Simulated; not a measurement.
**InSe: one change and its effect**

System: InSe (R3m, 4 atoms in the cell).
Method of the first run: Kohn-Sham DFT of a periodic cell, PBEsol, built-in PAW, no spin polarisation.

The structure derives from an entry of the Crystallography Open Database. Text and figures count atoms from 1; the logs count them from 0 in places.

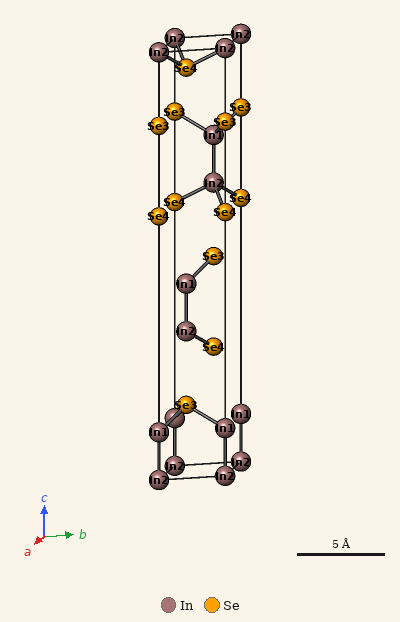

Fig. 1: The structure as given in the input (ball-and-stick view of the cell 3 times as large as that of the calculation, set on its symmetry axes, seen slightly off an axis; atoms are numbered from 1 in the order of the input). Near neighbours in the crystal (not all of them lie inside the picture): In has 1 In at 2.82 Å and 3 Se at 2.63 to 2.64 Å; Se has 3 In at 2.63 to 2.64 Å.

**Input, the first run**
```yaml
crystal:
  lattice:
    - [2.0, 1.1547005384, 8.44]
    - [-2.0, 1.1547005384, 8.44]
    - [0.0, -2.3094010768, 8.44]
  atoms:
    - { symbol: In, position: [0.8886, 0.8886, 0.8886] }
    - { symbol: In, position: [0.0, 0.0, 0.0] }
    - { symbol: Se, position: [0.1719, 0.1719, 0.1719] }
    - { symbol: Se, position: [0.3835, 0.3835, 0.3835] }
hamiltonian:
  xc: pbesol
  pseudopotentials: { kind: paw }
kpoints:
  mp_grid: { grid: [8, 8, 8] }
scf:
  occupations: { method: fermi_dirac, width: 0.05 }
output:
  forces: true
  stress: true
  eigenvalues: true
relax:
  f_tol: 0.01
  max_steps: 40
  cell: { stress_tol: 0.05 }
```

Command:
```bash
dft run input.yaml --threads 2 --pin off --max-ram 5632MiB --backend cpu --events-out ev --progress --plain --runs-dir out
```

Hardware: 2 threads of Intel Xeon @ 2.50GHz (Skylake/Cascade Lake), 128 GiB of memory available, shared host.

**Output, shortened to warnings, some set-up lines, iterations and results (the first run)**
```
Basis set: ecut = 420 eV, 2309 PW (Γ), FFT grids on a1−a3, a2−a3, a3, exchange–correlation on 54×54×120 points (8 copies of the dense FFT grid, shifted against one another)
Symmetry: 6 space group operations
k-points: 65 of 512 (time reversal used)
Initial density: superposition of atomic densities (neutral atoms: chi_scale 0, normalization atom), corrected by the library's trained network
[...]
SCF iter   1: F=—  HF=-21901.165692 eV  |F-HF|=—  |Δ(HF+E_count)|=         —  Δρ=4.23e-3  dr2=4.74e-2  ethr=1.77e-3  ⟨swp⟩=6.6  Hψ=9587  notcnv=0
SCF iter   2: F=—  HF=-21901.153915 eV  |F-HF|=—  |Δ(HF+E_count)|=   1.18e-2  Δρ=1.53e-3  dr2=2.87e-3  ethr=8.17e-5  ⟨swp⟩=2.1  Hψ=3188  notcnv=0  defer=70
SCF iter   3: F=—  HF=-21901.153527 eV  |F-HF|=—  |Δ(HF+E_count)|=   3.88e-4  Δρ=6.54e-4  dr2=6.10e-4  ethr=4.95e-6  ⟨swp⟩=2.0  Hψ=3233  notcnv=0  defer=70
SCF iter   4: F=—  HF=-21901.153598 eV  |F-HF|=—  |Δ(HF+E_count)|=   7.01e-5  Δρ=1.93e-4  dr2=5.52e-5  ethr=1.05e-6  ⟨swp⟩=2.0  Hψ=2651  notcnv=0  defer=70
SCF iter   5: F=—  HF=-21901.153631 eV  |F-HF|=—  |Δ(HF+E_count)|=   3.31e-5  Δρ=4.10e-5  dr2=2.27e-6  ethr=9.52e-8  ⟨swp⟩=2.0  Hψ=2787  notcnv=0  defer=70
[... 43 lines ...]
SCF iter   3: F=—  HF=-21901.159872 eV  |F-HF|=—  |Δ(HF+E_count)|=   4.01e-5  Δρ=1.47e-6  dr2=5.06e-10  ethr=1.15e-10  ⟨swp⟩=2.0  Hψ=2829  notcnv=0
SCF iter   4: F=—  HF=-21901.159872 eV  |F-HF|=—  |Δ(HF+E_count)|=   2.59e-8  Δρ=2.03e-7  dr2=5.98e-11  ethr=1.00e-12  ⟨swp⟩=6.4  Hψ=10620  notcnv=0
SCF iter   5: F=-21901.159872 eV  HF=-21901.159872 eV  |F-HF|=4.00e-11  |Δ(HF+E_count)|=  4.73e-11  Δρ=9.32e-8  dr2=1.87e-11  ethr=1.00e-12  ⟨swp⟩=4.0  Hψ=7914  notcnv=0
SCF 6 converged in 5 iterations: F = -21901.159872 eV  dr2 = 1.87e-11
relax step   6: F+E_penalty+E_count = -21901.15987215 eV  Δ(F+E_penalty+E_count) = -6.278e-5 eV  max|allowed force component| = 9.211e-4 eV/Å  Δτ_max = 0.0000 Å  P = -0.005 …
basis re-selected at this cell: Δ(F+E_penalty+E_count) = -6.278e-5 eV, ΔP = -0.000 GPa vs the last step (what re-selecting the basis moved, of the pressure what is left beyond the Pulay correction that the steps carried, after the strain that the cell walked since its last selection, with what the …
SCF converged after 5 iterations
Free energy (F): -21901.159872 eV
Harris-Foulkes:  -21901.159872 eV  (|F-HF|=4.00e-11)
Internal energy: -21901.159808 eV  (E = F + TS)
E sigma→0 (E₀):  -21901.159840 eV
Entropy (-TS):   -0.000064 eV (-0.016 meV/atom)
Fermi energy:    7.280203 eV
--- Per-component energies (eV) ---
  E_band       = -923.296308
  E_kinetic    = 723.096500
  E_local      = -7926.115906  (includes V_loc(G=0)·N_el)
  E_nonlocal   = -448.441462
  E_hartree    = 3646.836340
  E_xc         = -632.898456
  E_vxc        = -394.992091  (∫ρ·V_xc dr)
  E_paw        = -11904.096410  (= ΣΔE_a)
  E_vpaw       = -170.514845  (= ΣTr[D̂ρ^β])
  E_aug_tail   = -0.001159  (compensation charges beyond the density's cutoff)
  E_ewald      = -5362.027959
  E_core_change = 2.488706  (= ΣΔE_core)
  E_smearing   = -0.000064  (= −TS)
  E_closure    = -0.000000  (closes the sum)
  Σ components = -21901.159872   (vs F -21901.159872, Δ=0.00e0)
--- Forces (eV/Å), atoms counted from 1 ---
  atom   1  In     0.00000000    -0.00000000    -0.00092096
  atom   2  In     0.00000000    -0.00000000     0.00066919
  atom   3  Se     0.00000000     0.00000000     0.00087161
  atom   4  Se    -0.00000000     0.00000000    -0.00061922
  max |Σ_I F_I| component: 6.18e-7 eV/Å
--- Stress (GPa, compression-positive) ---
       -0.005353       0.000000       0.000000
        0.000000      -0.005353      -0.000000
        0.000000      -0.000000      -0.004429
  P = ⅓ Tr σ = -0.0050 GPa (-0.050 kbar)
--- Relaxed structure (5 steps of the walk, 4 accepted, 1 SCFs on fresh bases) ---
  F+E_penalty+E_count = -21901.15987215 eV   max|allowed force component| = 9.211e-4 eV/Å   (the final SCF, on the basis selected at the relaxed cell)
  cell:  # Å, volume = 117.3301 Å³
    - [2.004690707841136, 1.1574087198140222, 8.427987692887207]
    - [-2.004690707841136, 1.1574087198140222, 8.427987692887207]
    - [-1.3587942204647896e-34, -2.3148174396280425, 8.427987692887207]
  atoms:
[...]
```

The input of the second run differs as follows (lines with − go, lines with + come):
```diff
+  dispersion: d3bj
```

How does the second run compare with the first run?

The total energies belong to different models, so their difference says nothing on which is more stable or more accurate. The volume per atom goes from 29.33 to 27.38 Å³. The SCF takes 59 iterations over all geometry steps against 41.

**Output, shortened to warnings, some set-up lines, iterations and results (the second run)**
```
Basis set: ecut = 420 eV, 2309 PW (Γ), FFT grids on a1−a3, a2−a3, a3, exchange–correlation on 54×54×120 points (8 copies of the dense FFT grid, shifted against one another)
Symmetry: 6 space group operations
k-points: 65 of 512 (time reversal used)
Initial density: superposition of atomic densities (neutral atoms: chi_scale 0, normalization atom), corrected by the library's trained network
[...]
SCF iter   1: F=—  HF=-21902.322462 eV  |F-HF|=—  |Δ(HF+E_count)|=         —  Δρ=4.23e-3  dr2=4.74e-2  ethr=1.77e-3  ⟨swp⟩=6.6  Hψ=9587  notcnv=0
SCF iter   2: F=—  HF=-21902.310685 eV  |F-HF|=—  |Δ(HF+E_count)|=   1.18e-2  Δρ=1.53e-3  dr2=2.87e-3  ethr=8.17e-5  ⟨swp⟩=2.1  Hψ=3188  notcnv=0  defer=70
SCF iter   3: F=—  HF=-21902.310298 eV  |F-HF|=—  |Δ(HF+E_count)|=   3.88e-4  Δρ=6.54e-4  dr2=6.10e-4  ethr=4.95e-6  ⟨swp⟩=2.0  Hψ=3233  notcnv=0  defer=70
SCF iter   4: F=—  HF=-21902.310368 eV  |F-HF|=—  |Δ(HF+E_count)|=   7.01e-5  Δρ=1.93e-4  dr2=5.52e-5  ethr=1.05e-6  ⟨swp⟩=2.0  Hψ=2651  notcnv=0  defer=70
SCF iter   5: F=—  HF=-21902.310401 eV  |F-HF|=—  |Δ(HF+E_count)|=   3.31e-5  Δρ=4.10e-5  dr2=2.27e-6  ethr=9.52e-8  ⟨swp⟩=2.0  Hψ=2787  notcnv=0  defer=70
[... 65 lines ...]
SCF iter   4: F=—  HF=-21902.359142 eV  |F-HF|=—  |Δ(HF+E_count)|=   1.55e-8  Δρ=1.05e-6  dr2=2.96e-9  ethr=5.86e-11  ⟨swp⟩=2.0  Hψ=4160  notcnv=0
SCF iter   5: F=—  HF=-21902.359142 eV  |F-HF|=—  |Δ(HF+E_count)|=   1.04e-9  Δρ=3.52e-7  dr2=9.68e-11  ethr=5.10e-12  ⟨swp⟩=2.0  Hψ=4160  notcnv=0
SCF iter   6: F=-21902.359142 eV  HF=-21902.359142 eV  |F-HF|=2.91e-11  |Δ(HF+E_count)|=  8.73e-11  Δρ=1.20e-7  dr2=1.99e-11  ethr=1.00e-12  ⟨swp⟩=4.1  Hψ=8242  notcnv=0
SCF 8 converged in 6 iterations: F = -21902.359142 eV  dr2 = 1.99e-11
relax step   8: F+E_penalty+E_count = -21902.35914202 eV  Δ(F+E_penalty+E_count) = +1.302e-3 eV  max|allowed force component| = 6.180e-4 eV/Å  Δτ_max = 0.0000 Å  P = -0.001 …
basis re-selected at this cell: Δ(F+E_penalty+E_count) = +1.302e-3 eV, ΔP = -0.003 GPa vs the last step (what re-selecting the basis moved, of the pressure what is left beyond the Pulay correction that the steps carried, after the strain that the cell walked since its last selection, with what the …
SCF converged after 6 iterations
Free energy (F): -21902.359142 eV
Harris-Foulkes:  -21902.359142 eV  (|F-HF|=2.91e-11)
Internal energy: -21902.359055 eV  (E = F + TS)
E sigma→0 (E₀):  -21902.359099 eV
Entropy (-TS):   -0.000087 eV (-0.022 meV/atom)
Fermi energy:    8.270145 eV
--- Per-component energies (eV) ---
  E_band       = -875.113171
  E_kinetic    = 724.929813
  E_local      = -7655.719849  (includes V_loc(G=0)·N_el)
  E_nonlocal   = -448.474847
  E_hartree    = 3535.410620
  E_xc         = -633.950883
  E_vxc        = -396.393905  (∫ρ·V_xc dr)
  E_paw        = -11903.964309  (= ΣΔE_a)
  E_vpaw       = -170.274645  (= ΣTr[D̂ρ^β])
  E_aug_tail   = -0.001148  (compensation charges beyond the density's cutoff)
  E_ewald      = -5521.839456
  E_disp       = -1.237702  (pairwise vdW)
  E_core_change = 2.488706  (= ΣΔE_core)
  E_smearing   = -0.000087  (= −TS)
  E_closure    = -0.000000  (closes the sum)
  Σ components = -21902.359142   (vs F -21902.359142, Δ=0.00e0)
--- Forces (eV/Å), atoms counted from 1 ---
  atom   1  In     0.00000000    -0.00000000     0.00061795
  atom   2  In     0.00000000    -0.00000000    -0.00052657
  atom   3  Se    -0.00000000     0.00000000     0.00033829
  atom   4  Se    -0.00000000     0.00000000    -0.00042991
  max |Σ_I F_I| component: 2.41e-7 eV/Å
--- Stress (GPa, compression-positive) ---
        0.000325       0.000000       0.000000
        0.000000       0.000325      -0.000000
        0.000000      -0.000000      -0.004158
  P = ⅓ Tr σ = -0.0012 GPa (-0.012 kbar)
--- Relaxed structure (7 steps of the walk, 5 accepted, 1 SCFs on fresh bases) ---
  F+E_penalty+E_count = -21902.35914202 eV   max|allowed force component| = 6.180e-4 eV/Å   (the final SCF, on the basis selected at the relaxed cell)
  cell:  # Å, volume = 109.5354 Å³
    - [1.9806051193499132, 1.1435028988150242, 8.060613075144094]
    - [-1.9806051193499132, 1.1435028988150242, 8.060613075144094]
    - [-1.0555771535289423e-34, -2.2870057976300466, 8.060613075144094]
  atoms:
[...]
```

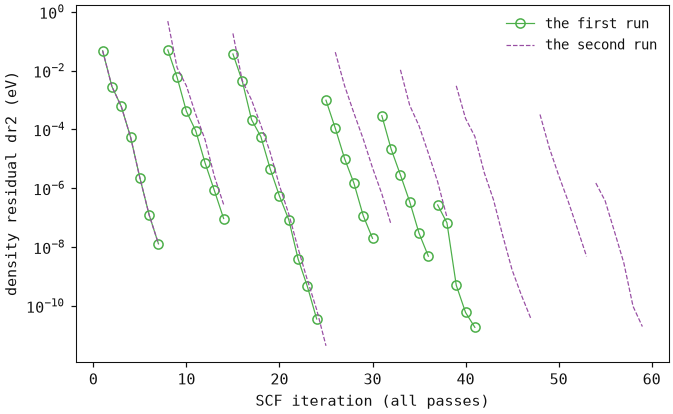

Fig. 2: Convergence of the two runs: density residual dr2 against the SCF iteration. A break in a curve parts two SCF passes. The first run takes 41 iterations in all, and the second run takes 59.

**The two runs side by side**

| quantity | the first run | the second run |
| --- | --- | --- |
| outcome | converged | converged |
| free energy per atom (eV) | −5475.2900 | −5475.5898 |
| gap on the mesh (eV) | 0.37 | 0.34 |
| pressure (GPa) | −0.01 | 0.00 |
| volume per atom (Å³) | 29.33 | 27.38 |
| largest force (eV/Å) | 0.001 | 0.001 |
| SCF iterations | 41 | 59 |
| irreducible k-points | 65 | 65 |
| wall time (shared host) | 86 s | 1.9 min |
